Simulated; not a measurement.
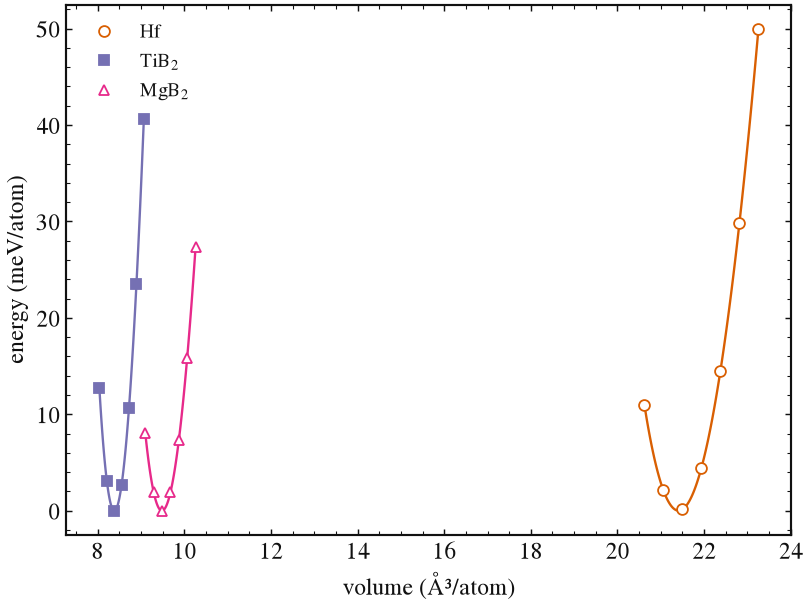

Computed with an electronic-structure code: all-electron LAPW DFT, no spin polarisation; energies at scaled volumes of the given cell, shape and fractions fixed, counted from the fit's minimum, third-order Birch-Murnaghan fit. Level: PBEsol.

- occupations: Fermi–Dirac
- smearing width: 0.05 eV
- potentials: all electron LAPW, scalar relativistic

Figure. Energy against volume, with one curve for each compound, for Hf, MgB₂ and TiB₂ (all in space group P6/mmm (No. 191)).

Settings that differ: Hf: k mesh 6×6×9; TiB2: k mesh 10×10×8; MgB2: k mesh 10×10×8.

The fitted equilibrium volumes, smallest first, are TiB₂ 8.384, MgB₂ 9.483, Hf 21.412 Å³/atom. The fitted bulk moduli, smallest first, are Hf 114.1, MgB₂ 155.6, TiB₂ 267.0 GPa.

Limits of the calculation: the atomic fractions, and in a volume scan the shape, are frozen while scaling, which makes layered, chain and framework solids too stiff.

Run times: 3 timed runs behind this (PBEsol equation of state; inputs of 3 atoms) took 31 s to 2 min of wall time each, on 2 threads of Arm Neoverse V1 or Intel Xeon Platinum 8488C (Sapphire Rapids). The hosts were shared, so the times are rough. The program was a development build.
